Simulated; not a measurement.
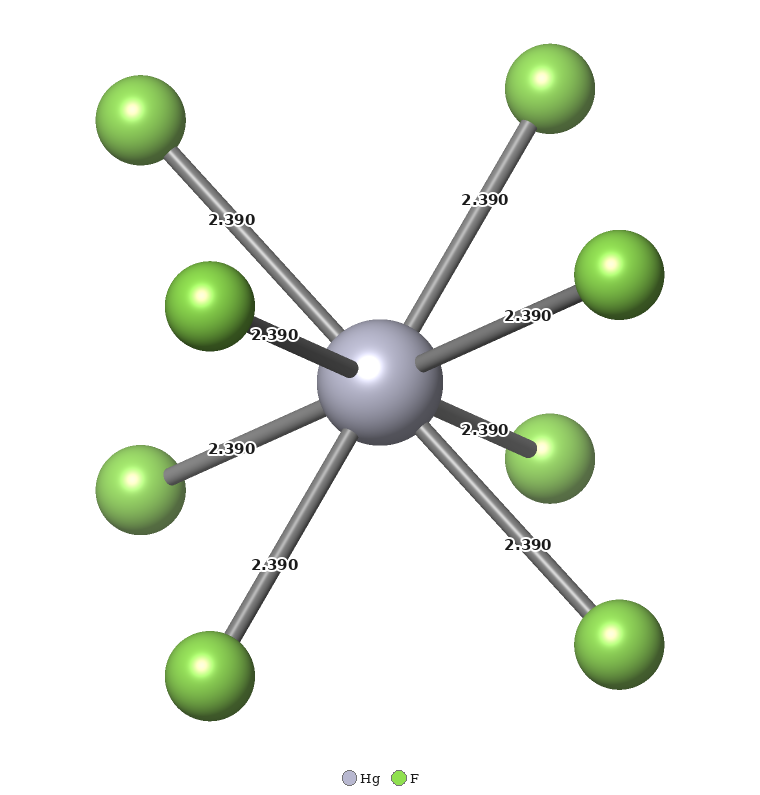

The surroundings of site Hg1 (at 0.000, 0.000, 0.000) in HgF$_{2}$ (Fm-3m, No. 225), with bond lengths in Å.

Origin of the cell: the geometry relaxed with DFT, r2SCAN+rVV10, plane waves, PAW.

```yaml
crystal:
  lattice:
    - [5.52019, 0.00000, 0.00000]
    - [0.00000, 5.52019, 0.00000]
    - [0.00000, 0.00000, 5.52019]
  atoms:
    - { symbol: Hg, position: [0.00000, 0.00000, 0.00000] }
    - { symbol: F, position: [0.25000, 0.75000, 0.75000] }
    - { symbol: F, position: [0.25000, 0.25000, 0.75000] }
    - { symbol: Hg, position: [0.00000, 0.50000, 0.50000] }
    - { symbol: F, position: [0.25000, 0.25000, 0.25000] }
    - { symbol: F, position: [0.25000, 0.75000, 0.25000] }
    - { symbol: Hg, position: [0.50000, 0.00000, 0.50000] }
    - { symbol: F, position: [0.75000, 0.75000, 0.25000] }
    - { symbol: F, position: [0.75000, 0.25000, 0.25000] }
    - { symbol: Hg, position: [0.50000, 0.50000, 0.00000] }
    - { symbol: F, position: [0.75000, 0.25000, 0.75000] }
    - { symbol: F, position: [0.75000, 0.75000, 0.75000] }
```

Bond valence s = exp((R0 − d)/b), R0 fitted to published crystal structures with b = 0.37 Å; R0 in Å: Hg2+–F 1.855.

Q: Calculate the bond-valence sum of Hg1 from the bonds drawn.

A: 8 × 0.236 = 1.88 v.u., against a formal valence of 2: underbonded (bonds long for this ion) by 0.12.

Q: And over the whole structure?

A:
| site | x, y, z | formal valence | bond-valence sum | difference |
| --- | --- | --- | --- | --- |
| Hg1 | 0.000, 0.000, 0.000 | +2 | 1.90 | -0.10 |
| F1 | 0.250, 0.750, 0.750 | −1 | 0.95 | -0.05 |

These sums include all anions within 5 Å. The global instability index (root mean square of the differences over all atoms) is 0.07 v.u.: little strain.

Cost: the r2SCAN+rVV10 relaxation behind this (3 atoms in its input) needed 12 s on 2 threads (processor not recorded). The command was `dft run input.yaml --threads 2 --pin off --max-ram 2211MiB --backend cpu --events-out ev --progress --plain --runs-dir out`. The program was a development build.
